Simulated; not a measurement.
# Calculations on Ru

### A change

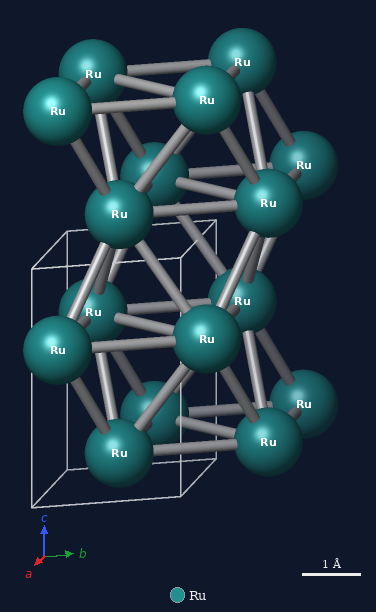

This is a symmetric starting cell of Ru. The picture is a ball-and-stick view of the cell of the calculation, repeated 2 × 2 × 2 with one cell outlined, seen slightly off an axis.

Theory: DFT PBE, scalar-relativistic, plane waves, PAW. Set-up: plane-wave cutoff 420 eV; k-point mesh 18 × 18 × 10; occupations gaussian; smearing width 0.1 eV; no spin polarisation.

Change: The cell is strained by −2.6 % along c and +6.4 % across it (volume +10.2 %), the atoms keeping their fractional coordinates. No relaxation follows. The starting cell wasn't computed here and needn't be at equilibrium, so the pressure needn't be due to the change alone.

Input
```yaml
crystal:
  lattice:
    - [2.8786728537, 0.0, 0.0]
    - [-1.4393364268, 2.4930038205, 0.0]
    - [0.0, 0.0, 4.170099591]
  atoms:
    - { symbol: Ru, position: [0.3333333333, 0.6666666667, 0.25] }
    - { symbol: Ru, position: [0.6666666667, 0.3333333333, 0.75] }
basis:
  ecutwfc: 420
kpoints:
  mp_grid: { grid: [18, 18, 10] }
hamiltonian:
  xc: pbe
scf:
  occupations: { method: gaussian, width: 0.1 }
output:
  forces: true
  stress: true
  eigenvalues: true
  populations: true
```

What does the calculation give for the changed structure?

The pressure is −18.3 GPa (not all of it need come from the change, since the unchanged cell can be under pressure at this level too). The principal stresses (compression positive) are −1.6 GPa along c and −26.6 GPa across it. All forces vanish by symmetry. Among the bonded contacts that change: Ru–Ru 2.706 → 2.879 Å, Ru–Ru 2.650 → 2.666 Å. The space group stays P6_3/mmc (No. 194).

Drawn alike, the variant:

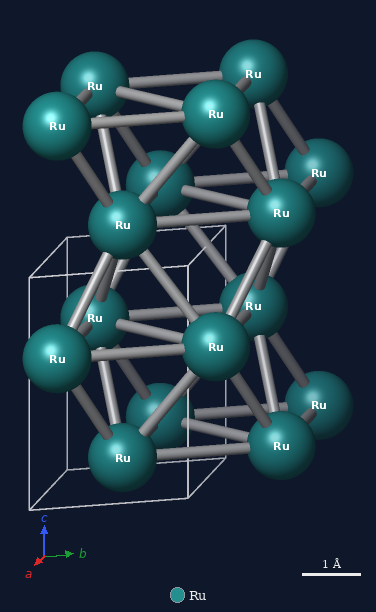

### A change

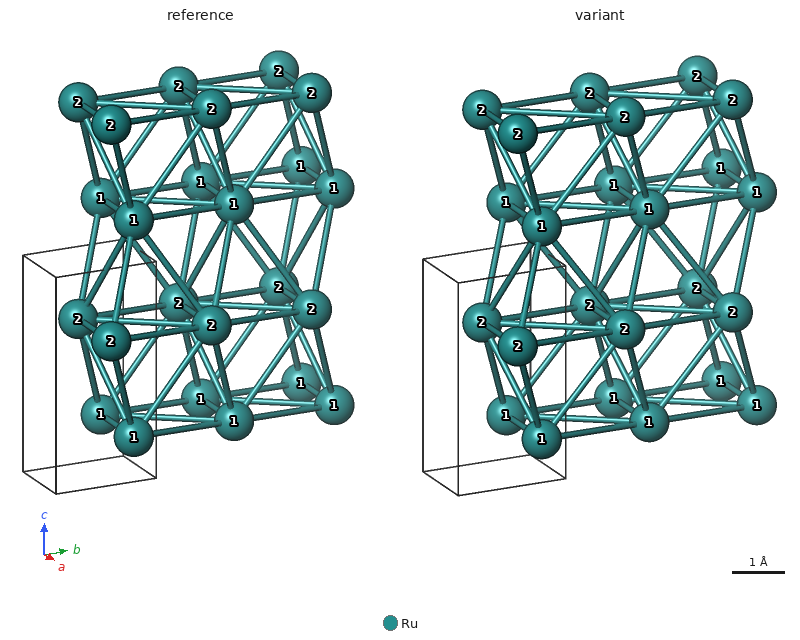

Left: a symmetric starting cell of Ru. Right: the same structure after one change, at the same scale. A ball-and-stick model of the cell of the calculation, repeated 2 × 3 × 2 with one cell outlined, seen slightly off an axis.

Level of theory: DFT PBE, scalar-relativistic, plane waves, PAW. Settings: plane-wave cutoff 420 eV; k-point mesh 18 × 18 × 10; occupations gaussian; smearing width 0.1 eV; no spin polarisation.

**Which change leads from the left to the right?**

The cell is strained by −1.8 % along c and +7.2 % across it (volume +12.9 %), the atoms keeping their fractional coordinates. No relaxation follows. The starting cell wasn't computed here and needn't be at equilibrium, so the pressure needn't be due to the change alone.

**What does the change do?**

Some distances before and after: Ru–Ru 2.706 → 2.901 Å, Ru–Ru 2.650 → 2.688 Å. The space group stays P6_3/mmc (No. 194). The pressure is −23.0 GPa (not all of it need come from the change, since the unchanged cell can be under pressure at this level too). The principal stresses (compression positive) are −8.2 GPa along c and −30.5 GPa across it. All forces vanish by symmetry.

### Distortion

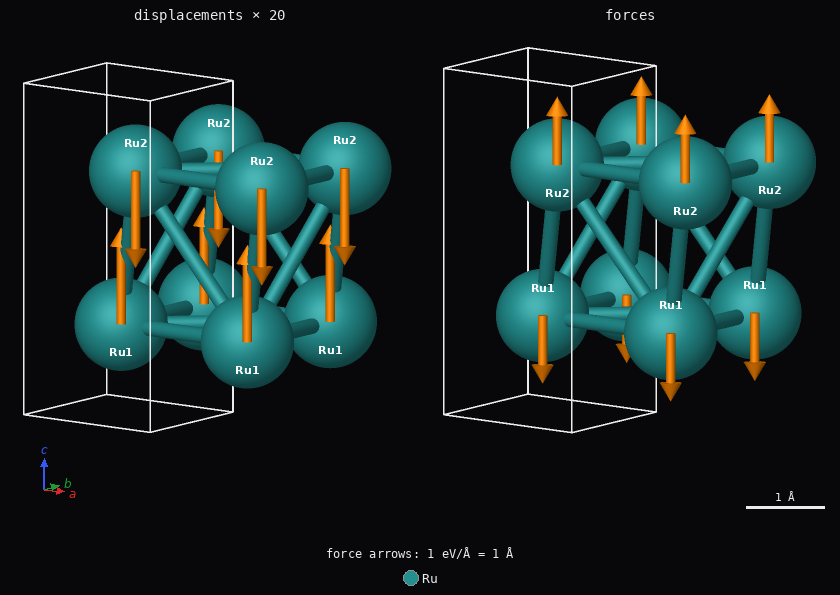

Left: a symmetric starting cell of Ru, with orange arrows for the displacements applied to it (without the part that the change of the cell carries along). Right: the displaced structure with the computed forces. Besides, the cell is strained by +4.5 % along c and +1.5 % across it (volume +7.6 %). A ball-and-stick model of the cell of the calculation, repeated 2 × 2 × 1 with one cell outlined, seen slightly off an axis.

Computed with DFT PBE, scalar-relativistic, plane waves, PAW. (plane-wave cutoff 420 eV; k-point mesh 15 × 15 × 8; occupations gaussian; smearing width 0.1 eV; no spin polarisation)

> How do the forces relate to the distortion?

Atoms are displaced by 0.06 Å relative to the cell: Ru1 0.06 Å along +c. No relaxation follows. The starting cell wasn't computed here and needn't be at equilibrium, so the pressure needn't be due to the change alone. The pressure is −13.9 GPa (not all of it need come from the change, since the unchanged cell can be under pressure at this level too). The principal stresses (compression positive) are −20.4 GPa along c and −10.7 GPa across it. The largest forces, 0.88 eV/Å, act on Ru1 and Ru2; on Ru2 it points along +c. The forces point straight back along the displacements (cosine −1.00). Near-neighbour distances before and after: Ru–Ru 2.650 → 2.640 to 2.845 Å, Ru–Ru 2.706 → 2.746 Å. The space group (tolerance 0.01 Å) goes from P6_3/mmc (No. 194) to P-3m1 (No. 164).

Cost: 3 timed runs behind this (PBE single point; inputs of 2 atoms) needed 4 to 6.1 s of wall time each, on one thread (processor not recorded). The program was a development build.
